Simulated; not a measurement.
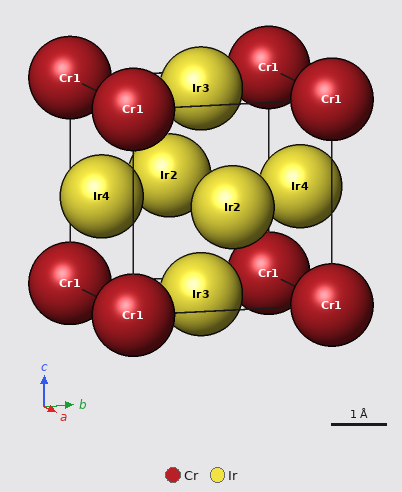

*The structure (spheres-only view of the cell of the calculation, seen slightly off an axis; atoms are numbered from 1 in the order of the input). An atom can appear more than once, as a periodic image.*

**CrIr3: single-point calculation (part 1 of 2)**

System: CrIr3 (Pm-3m, 4 atoms in the cell).
Method: DFT, PBE+U, all-electron LAPW, scalar-relativistic, Ueff = 6 eV on Cr d; Ueff = 6 eV on Ir d, spin-polarised.

The structure derives from a Materials Project entry. It belongs to a series of runs on one base structure; here: U = 6 eV on Cr d and Ir d, LAPW. Figures and captions count atoms from 1; the log counts them from 0 in places.

Output:
```
Cr: projections on atomic orbitals take those of the free atom 1s2 2s2 2p6 3s2 3p6 3d5 4s1, of charge +0.00 (hamiltonian.pseudopotentials.projection_atoms)
Ir: projections on atomic orbitals take those of the free atom 1s2 2s2 2p6 3s2 3p6 3d10 4s2 4p6 4d10 4f14 5s2 5p6 5d7 6s2, of charge +0.00 (hamiltonian.pseudopotentials.projection_atoms)
LAPW: plane waves up to 8.686 Å⁻¹, error target 1.0e-3 eV per atom; small_component_spin mean_spin; Cr in spheres of 1.349 Å, 14 of its electrons in bands, Dirac shells []; Ir in spheres of 1.349 Å, 41 of its electrons in bands, Dirac shells [] (how accurate: hamiltonian.pseudopotentials.lapw.basis_error, Limitations)
Engine: dft, aarch64-unknown-linux-gnu
Pseudopotentials: kind: all_electron
Pseudopotential: Cr, LAPW, valence charge 14, lapw/all_electron/scalar/gaussian/Cr, Koelling and Harmon's equation, gaussian nucleus
Pseudopotential: Ir, LAPW, valence charge 41, lapw/all_electron/scalar/gaussian/Ir, Koelling and Harmon's equation, gaussian nucleus
Functional definition: PBE
  parameter kappa = 0.804
  parameter beta = 0.06672455060314922
  exchange = pbe_x(kappa = kappa, mu = beta*pi^2/3)
  correlation = pbe_c(beta = beta)
Crystal: 4 atoms, lattice volume = 55.487 Å³
Basis set: ecut = 287.4706734295232 eV, 619 PW (Γ), exchange–correlation at level 2
Bands: 86, of which v1, the nominal top of the filled ones, is band 69 counted from 1 (68 counted from 0)
Symmetry: 48 space group operations
Space group: Pm-3m (ITA 221), of the structure as read, at distance tolerance 3.8e-5 Å
Magnetic group: BNS 221.92 (UNI 1594), of the structure as read, at distance tolerance 3.8e-5 Å
k-points: 35 of 729
Non-local potential: Cr, projectors of the file, none
Non-local potential: Ir, projectors of the file, none
Initial density: superposition of atomic densities (chi_scale 0.1, normalization cell, long waves kept (reshape's long-wave potential 0.00 eV rms))
Starting moments: Σ|m| = 5.4 μB on 4 of 4 sites
Initial wavefunctions: plane waves of lowest kinetic energy (no species holds an atomic orbital)
Functional: x = pbe(κ = 0.804, μ = 0.2195149727645171), c = pbe(β = 0.06672455060314922)
iter 1 solved again at ethr=1.44e-2 eV; its pass at ethr=1.00e-1 eV (dr2=1.98e1 eV) is discarded
SCF iter   1: F=—  HF=-1483659.197090 eV  |F-HF|=—  |Δ(HF+E_count)|=         —  Δρ=8.43e-2 (↑4.37e-2 ↓8.43e-2)  dr2=1.98e1  dr2_m=2.73e-1  M=0.413 μB ∫|m|=3.676 μB  β_m=0.30  ethr=1.44e-2  ⟨swp⟩=2.0  Hψ=36997  notcnv=0
preconditioner: auto → Kerker (q_TF=auto, 3.172 Å⁻¹)  [metal: Δε(μ)=0.019 eV  Ē_g=13.879 eV  σ=0.050 eV  W_gap=0.10  n_scr=26 (ndim 8)  ℏωp=28.6 eV  f_vac=0.000  D(μ)=1.63/eV (n_scr^D=6)]
spin=Collinear: Kerker preconditioning applied to the charge; magnetization (m = ρ↑ − ρ↓) channel mixes plain (no charge-response kernel on spin).
SCF iter   2: F=—  HF=-1483659.496913 eV  |F-HF|=—  |Δ(HF+E_count)|=   3.00e-1  Δρ=6.48e-2 (↑2.56e-2 ↓6.48e-2)  dr2=8.96e0  dr2_m=2.72e-1  M=-1.113 μB ∫|m|=5.625 μB  β_m=1.00  ethr=1.44e-2  ⟨swp⟩=2.2  Hψ=15894  notcnv=0
iter 3 solved again at ethr=1.78e-5 eV; its pass at ethr=6.54e-3 eV (dr2=2.44e-2 eV) is discarded
SCF iter   3: F=—  HF=-1483655.616202 eV  |F-HF|=—  |Δ(HF+E_count)|=    3.88e0  Δρ=9.79e-3 (↑9.79e-3 ↓8.36e-3)  dr2=2.44e-2  dr2_m=3.45e-2  M=-1.666 μB ∫|m|=6.013 μB  β_m=0.30  ethr=1.78e-5  ⟨swp⟩=2.0  Hψ=28959  notcnv=0
SCF iter   4: F=—  HF=-1483656.069775 eV  |F-HF|=—  |Δ(HF+E_count)|=         —  Δρ=1.07e-2 (↑1.07e-2 ↓8.35e-3)  dr2=4.01e-1  dr2_m=8.11e-3  M=-1.628 μB ∫|m|=5.846 μB  β_m=0.30  ethr=1.78e-5  ⟨swp⟩=2.6  Hψ=18106  notcnv=0
the basis was enlarged: its passes take 3.0 MiB over the memory plan, 2 of 2 planned eigensolver slots
SCF iter   5: F=—  HF=-1483656.268981 eV  |F-HF|=—  |Δ(HF+E_count)|=   1.99e-1  Δρ=7.84e-3 (↑7.84e-3 ↓4.77e-3)  dr2=4.44e-2  dr2_m=1.76e-2  M=-1.836 μB ∫|m|=6.007 μB  β_m=0.30  ethr=1.78e-5  ⟨swp⟩=2.5  Hψ=18051  notcnv=0
SCF iter   6: F=—  HF=-1483656.428712 eV  |F-HF|=—  |Δ(HF+E_count)|=   1.60e-1  Δρ=5.76e-3 (↑5.74e-3 ↓5.76e-3)  dr2=2.83e-3  dr2_m=1.61e-2  M=-1.938 μB ∫|m|=6.066 μB  β_m=0.30  ethr=1.78e-5  ⟨swp⟩=2.1  Hψ=17169  notcnv=0
SCF iter   7: F=—  HF=-1483656.527253 eV  |F-HF|=—  |Δ(HF+E_count)|=   9.85e-2  Δρ=4.54e-3 (↑4.54e-3 ↓4.05e-3)  dr2=2.43e-3  dr2_m=9.16e-3  M=-1.993 μB ∫|m|=6.049 μB  β_m=0.30  ethr=2.06e-6  ⟨swp⟩=3.0  Hψ=17899  notcnv=0
SCF iter   8: F=—  HF=-1483656.589196 eV  |F-HF|=—  |Δ(HF+E_count)|=   6.19e-2  Δρ=3.76e-3 (↑3.71e-3 ↓3.76e-3)  dr2=7.70e-4  dr2_m=6.94e-3  M=-2.050 μB ∫|m|=6.067 μB  β_m=0.30  ethr=1.77e-6  ⟨swp⟩=2.5  Hψ=17347  notcnv=0
SCF iter   9: F=—  HF=-1483656.630890 eV  |F-HF|=—  |Δ(HF+E_count)|=   4.17e-2  Δρ=3.33e-3 (↑2.95e-3 ↓3.33e-3)  dr2=6.81e-4  dr2_m=4.84e-3  M=-2.088 μB ∫|m|=6.079 μB  β_m=0.30  ethr=5.62e-7  ⟨swp⟩=2.6  Hψ=17560  notcnv=0
Mixer restart at iter 9: flushing history
spin-set hold released at iteration 9 (site moments contracting): the magnetisation degrees of freedom join the quasi-Newton model from the next iteration; the mixer history was flushed
SCF iter  10: F=—  HF=-1483656.660072 eV  |F-HF|=—  |Δ(HF+E_count)|=   2.92e-2  Δρ=2.81e-3 (↑2.37e-3 ↓2.81e-3)  dr2=8.65e-4  dr2_m=3.21e-3  M=-2.118 μB ∫|m|=6.084 μB  β_m=0.43  ethr=4.97e-7  ⟨swp⟩=2.5  Hψ=17457  notcnv=0
SCF iter  11: F=—  HF=-1483656.732439 eV  |F-HF|=—  |Δ(HF+E_count)|=   7.24e-2  Δρ=1.74e-3 (↑7.85e-4 ↓1.74e-3)  dr2=1.30e-3  dr2_m=5.80e-4  M=-2.212 μB ∫|m|=6.081 μB  β_m=0.82  ethr=4.97e-7  ⟨swp⟩=3.0  Hψ=18651  notcnv=0
SCF iter  12: F=—  HF=-1483656.791565 eV  |F-HF|=—  |Δ(HF+E_count)|=   5.91e-2  Δρ=1.66e-3 (↑3.12e-4 ↓1.66e-3)  dr2=2.90e-3  dr2_m=3.30e-4  M=-2.274 μB ∫|m|=6.024 μB  β_m=0.91  ethr=4.97e-7  ⟨swp⟩=3.0  Hψ=18573  notcnv=0
SCF iter  13: F=—  HF=-1483656.822179 eV  |F-HF|=—  |Δ(HF+E_count)|=   3.06e-2  Δρ=2.20e-3 (↑5.37e-4 ↓2.20e-3)  dr2=5.03e-3  dr2_m=5.90e-4  M=-2.322 μB ∫|m|=6.055 μB  β_m=0.36  ethr=4.97e-7  ⟨swp⟩=3.0  Hψ=18413  notcnv=0
SCF iter  14: F=—  HF=-1483656.824233 eV  |F-HF|=—  |Δ(HF+E_count)|=   2.05e-3  Δρ=9.85e-4 (↑2.41e-4 ↓9.85e-4)  dr2=1.24e-3  dr2_m=1.17e-4  M=-2.322 μB ∫|m|=6.035 μB  β_m=0.59  ethr=4.97e-7  ⟨swp⟩=3.0  Hψ=18301  notcnv=0
SCF iter  15: F=—  HF=-1483656.821062 eV  |F-HF|=—  |Δ(HF+E_count)|=   3.17e-3  Δρ=8.17e-4 (↑1.49e-4 ↓8.17e-4)  dr2=7.88e-4  dr2_m=9.35e-5  M=-2.328 μB ∫|m|=6.042 μB  β_m=0.76  ethr=4.97e-7  ⟨swp⟩=2.5  Hψ=17306  notcnv=0
SCF iter  16: F=—  HF=-1483656.824421 eV  |F-HF|=—  |Δ(HF+E_count)|=   3.36e-3  Δρ=3.64e-4 (↑1.19e-4 ↓3.64e-4)  dr2=2.12e-4  dr2_m=1.01e-5  M=-2.320 μB ∫|m|=6.039 μB  β_m=0.88  ethr=4.97e-7  ⟨swp⟩=3.0  Hψ=17603  notcnv=0
SCF iter  17: F=—  HF=-1483656.824301 eV  |F-HF|=—  |Δ(HF+E_count)|=   1.19e-4  Δρ=1.03e-4 (↑5.02e-5 ↓1.03e-4)  dr2=1.20e-5  dr2_m=1.37e-6  M=-2.313 μB ∫|m|=6.039 μB  β_m=0.94  ethr=1.55e-7  ⟨swp⟩=2.4  Hψ=17232  notcnv=0
SCF iter  18: F=—  HF=-1483656.824378 eV  |F-HF|=—  |Δ(HF+E_count)|=   7.61e-5  Δρ=3.80e-5 (↑2.21e-5 ↓3.80e-5)  dr2=2.08e-6  dr2_m=2.10e-7  M=-2.315 μB ∫|m|=6.041 μB  β_m=0.88  ethr=8.75e-9  ⟨swp⟩=3.0  Hψ=18282  notcnv=0
SCF iter  19: F=—  HF=-1483656.824384 eV  |F-HF|=—  |Δ(HF+E_count)|=   6.49e-6  Δρ=2.95e-5 (↑1.32e-5 ↓2.95e-5)  dr2=1.43e-6  dr2_m=1.06e-7  M=-2.315 μB ∫|m|=6.041 μB  β_m=0.90  ethr=1.52e-9  ⟨swp⟩=2.0  Hψ=17204  notcnv=0
SCF iter  20: F=—  HF=-1483656.824392 eV  |F-HF|=—  |Δ(HF+E_count)|=   8.23e-6  Δρ=5.52e-6 (↑5.52e-6 ↓3.71e-6)  dr2=1.09e-7  dr2_m=1.05e-9  M=-2.314 μB ∫|m|=6.041 μB  β_m=0.95  ethr=1.04e-9  ⟨swp⟩=3.0  Hψ=17670  notcnv=0
iter 21 did not close the SCF: its close was put off for a basis of augmented plane waves that was refined there (scf_convergence_deferred on its scf_iter line)
SCF iter  21: F=-1483656.824392 eV  HF=-1483656.824392 eV  |F-HF|=6.98e-9  |Δ(HF+E_count)|=   2.37e-8  Δρ=1.28e-6 (↑1.23e-6 ↓1.28e-6)  dr2=2.37e-9  dr2_m=4.73e-10  M=-2.314 μB ∫|m|=6.041 μB  β_m=0.97  ethr=7.97e-11  ⟨swp⟩=2.0  Hψ=17204  notcnv=0
SCF iter  22: F=—  HF=-1483656.824620 eV  |F-HF|=—  |Δ(HF+E_count)|=         —  Δρ=9.85e-7 (↑7.72e-7 ↓9.85e-7)  dr2=4.34e-9  dr2_m=6.17e-11  M=-2.314 μB ∫|m|=6.041 μB  β_m=0.97  ethr=1.43e-11 (applied; sched 1.73e-12)  ⟨swp⟩=2.0  Hψ=17204  notcnv=0
the basis was enlarged: its passes take 5.0 MiB over the memory plan, 2 of 2 planned eigensolver slots
SCF iter  23: F=-1483656.824619 eV  HF=-1483656.824619 eV  |F-HF|=2.10e-9  |Δ(HF+E_count)|=   1.31e-6  Δρ=7.83e-7 (↑4.45e-7 ↓7.83e-7)  dr2=8.63e-10  dr2_m=6.07e-11  M=-2.314 μB ∫|m|=6.041 μB  ethr=1.43e-11 (applied; sched 1.73e-12)  ⟨swp⟩=2.0  Hψ=17204  notcnv=0
SCF 1 converged in 23 iterations: F = -1483656.824619 eV  dr2 = 8.63e-10
Symmetry: 12 space group operations
k-points: 85 of 729
Initial density: read from a saved state, or passed on in memory by an earlier SCF of this step, an earlier step, the calling program or the single point that the run made first
Starting moments: Σ|m| = 5.4 μB on 4 of 4 sites; this step starts from the density that it was given
Initial wavefunctions: those read from a saved state, or passed on in memory by an earlier step or the calling program
iter 1 solved again at ethr=1.00e-12 eV; its pass at ethr=7.30e-7 eV (dr2=8.73e-10 eV) is discarded
SCF iter   1: F=—  HF=-1483656.824619 eV  |F-HF|=—  |Δ(HF+E_count)|=         —  Δρ=7.83e-7 (↑4.41e-7 ↓7.83e-7)  dr2=8.70e-10  dr2_m=6.06e-11  M=-2.314 μB ∫|m|=6.041 μB  ethr=1.65e-11 (applied; sched 1.00e-12)  ⟨swp⟩=5.0  Hψ=110698  notcnv=0  reapply=18
the basis was enlarged: its passes take 5.0 MiB over the memory plan, 2 of 2 planned eigensolver slots
preconditioner: auto → Kerker (q_TF=auto, 3.172 Å⁻¹)  [metal: Δε(μ)=0.021 eV  Ē_g=14.105 eV  σ=0.050 eV  W_gap=0.10  n_scr=26 (ndim 8)  ℏωp=28.6 eV  f_vac=0.000  D(μ)=1.77/eV (n_scr^D=18)]
spin=Collinear: Kerker preconditioning applied to the charge; magnetization (m = ρ↑ − ρ↓) channel mixes plain (no charge-response kernel on spin).
SCF iter   2: F=-1483656.824619 eV  HF=-1483656.824619 eV  |F-HF|=1.12e-8  |Δ(HF+E_count)|=   2.79e-8  Δρ=6.95e-7 (↑3.83e-7 ↓6.95e-7)  dr2=1.00e-9  dr2_m=4.37e-11  M=-2.314 μB ∫|m|=6.041 μB  ethr=1.88e-11 (applied; sched 1.00e-12)  ⟨swp⟩=6.4  Hψ=90011  notcnv=0  reapply=168
SCF 2 converged in 2 iterations: F = -1483656.824619 eV  dr2 = 1.00e-9
iter 1 solved again at ethr=1.00e-12 eV; its pass at ethr=7.30e-7 eV (dr2=8.65e-10 eV) is discarded
SCF iter   1: F=—  HF=-1483656.824619 eV  |F-HF|=—  |Δ(HF+E_count)|=         —  Δρ=7.83e-7 (↑4.41e-7 ↓7.83e-7)  dr2=8.70e-10  dr2_m=6.06e-11  M=-2.314 μB ∫|m|=6.041 μB  ethr=1.65e-11 (applied; sched 1.00e-12)  ⟨swp⟩=4.9  Hψ=46021  notcnv=0  reapply=13
the basis was enlarged: its passes take 5.0 MiB over the memory plan, 2 of 2 planned eigensolver slots
spin=Collinear: Kerker preconditioning applied to the charge; magnetization (m = ρ↑ − ρ↓) channel mixes plain (no charge-response kernel on spin).
SCF iter   2: F=—  HF=-1483656.717147 eV  |F-HF|=—  |Δ(HF+E_count)|=   1.07e-1  Δρ=4.15e-3 (↑4.15e-3 ↓3.33e-3)  dr2=3.20e-2  dr2_m=4.24e-3  M=-1.475 μB ∫|m|=7.065 μB  ethr=7.30e-7  ⟨swp⟩=4.0  Hψ=21661  notcnv=0
iter 3 solved again at ethr=9.23e-8 eV; its pass at ethr=1.19e-6 eV (dr2=1.26e-4 eV) is discarded
SCF iter   3: F=—  HF=-1483656.824651 eV  |F-HF|=—  |Δ(HF+E_count)|=   1.08e-1  Δρ=2.40e-4 (↑8.68e-5 ↓2.40e-4)  dr2=1.26e-4  dr2_m=5.57e-6  M=-2.315 μB ∫|m|=6.046 μB  ethr=9.23e-8  ⟨swp⟩=2.0  Hψ=33402  notcnv=0
an SCF towards Hund's moment on open shells that bore less, with the run's symmetry operations kept, reached no lower state that the run goes on to. This is no proof of a minimum
iter 1 solved again at ethr=1.00e-12 eV; its pass at ethr=7.30e-7 eV (dr2=8.65e-10 eV) is discarded
SCF iter   1: F=—  HF=-1483656.824619 eV  |F-HF|=—  |Δ(HF+E_count)|=         —  Δρ=7.83e-7 (↑4.41e-7 ↓7.83e-7)  dr2=8.70e-10  dr2_m=6.06e-11  M=-2.314 μB ∫|m|=6.041 μB  ethr=1.65e-11 (applied; sched 1.00e-12)  ⟨swp⟩=4.9  Hψ=46021  notcnv=0  reapply=13
the basis was enlarged: its passes take 5.0 MiB over the memory plan, 2 of 2 planned eigensolver slots
spin=Collinear: Kerker preconditioning applied to the charge; magnetization (m = ρ↑ − ρ↓) channel mixes plain (no charge-response kernel on spin).
SCF iter   2: F=—  HF=-1483656.482453 eV  |F-HF|=—  |Δ(HF+E_count)|=   3.42e-1  Δρ=5.42e-3 (↑5.42e-3 ↓4.45e-3)  dr2=3.96e-3  dr2_m=1.17e-2  M=-0.453 μB ∫|m|=8.125 μB  ethr=7.30e-7  ⟨swp⟩=4.0  Hψ=21808  notcnv=0
SCF iter   3: F=—  HF=-1483656.690935 eV  |F-HF|=—  |Δ(HF+E_count)|=   2.08e-1  Δρ=1.81e-3 (↑8.89e-4 ↓1.81e-3)  dr2=4.71e-3  dr2_m=6.23e-4  M=-0.704 μB ∫|m|=7.730 μB  ethr=3.59e-6  ⟨swp⟩=3.8  Hψ=20638  notcnv=0
iter 4 solved again at ethr=8.01e-9 eV; its pass at ethr=1.07e-6 eV (dr2=1.10e-5 eV) is discarded
SCF iter   4: F=—  HF=-1483656.824629 eV  |F-HF|=—  |Δ(HF+E_count)|=   1.34e-1  Δρ=8.43e-5 (↑3.70e-5 ↓8.43e-5)  dr2=1.10e-5  dr2_m=6.08e-7  M=-2.314 μB ∫|m|=6.039 μB  ethr=8.01e-9  ⟨swp⟩=2.0  Hψ=33556  notcnv=0
an SCF towards Hund's moment on open shells that bore less, with the run's symmetry operations kept, reached no lower state that the run goes on to. This is no proof of a minimum
SCF converged after 23 iterations
Magnetization: -2.3144 μB (67.3428 up, 69.6572 down)
Absolute magnetization: 6.0408 μB (∫|ρ↑−ρ↓|)
Spin contamination: 1.7869 ħ² per cell (⟨S²⟩ above its minimum at these occupations)
Per-site moments (μB) at R_I (Å): [(-3.955852844019171, 1.348501194566639), (0.614417567664276, 1.348501194566639), (0.614417567664276, 1.348501194566639), (0.614417567664276, 1.348501194566639)]
Free energy (F): -1483656.824619 eV
Harris-Foulkes:  -1483656.824619 eV  (|F-HF|=2.10e-9)
Internal energy: -1483656.809871 eV  (E = F + TS)
E sigma→0 (E₀):  -1483656.817245 eV
Entropy (-TS):   -0.014748 eV (-3.687 meV/atom)
Fermi energy:    27.403825 eV
--- Per-component energies (eV) ---
  E_band       = -8969.333664
  E_kinetic    = 1675437.586424
  E_xc         = -29764.273481
  E_hubbard    = 14.519301  (on-site DFT+U / exact-exchange correction)
  E_vhub       = -58.426485  (the Hubbard potential's part of the band-sum identity)
  E_electrostatic = -3129344.642115  (all electrons and nuclei)
  E_smearing   = -0.014748  (= −TS)
  E_closure    = 0.000000  (closes the sum)
  E_atoms      = -1483636.472861  (free atoms, spherical and without spin; not in F)
  Σ components = -1483656.824619   (vs F -1483656.824619, Δ=0.00e0)
  Basis errors (estimates in eV, not in F): energy 2.2e-4 per atom: plane waves 1.6e-4 (8.3e-5 summed), levels above the bands 1.0e-154, relativity 7.4e-8, radial functions 5.4e-5, core shells 4.9e-7; eigenvalues (radial functions only) 2.7e-6; not estimated: angular momenta, meshes, grids; target (lapw.basis_error) 1.0e-3; muffin-tin radii Cr 1.349 Å, Ir 1.349 Å
--- Forces (eV/Å), atoms counted from 1 ---
  atom   1  Cr     0.00000000    -0.00000000    -0.00000000
  atom   2  Ir    -0.00000000    -0.00000000     0.00000000
  atom   3  Ir    -0.00000000    -0.00000000    -0.00000000
  atom   4  Ir    -0.00000000    -0.00000000    -0.00000000
  max |Σ_I F_I| component: 2.45e-30 eV/Å
--- Stress (GPa, compression-positive) ---
       25.424288      -0.000000      -0.000000
       -0.000000      25.424288       0.000000
       -0.000000       0.000000      25.424288
  P = ⅓ Tr σ = 25.4243 GPa (254.243 kbar)
--- Band table (eV; the first three rows and the last of 70) ---
```

Run time: the run behind this (4 atoms in its input) took 11 min (wall time) on 2 threads of Arm Neoverse V2, with a peak memory of 2.4 GiB. Command: `dft run input.yaml --threads 2 --pin off --max-ram 6144MiB --backend cpu --events-out ev --progress --plain --runs-dir out`. The host was shared with other jobs. The program was a development build.
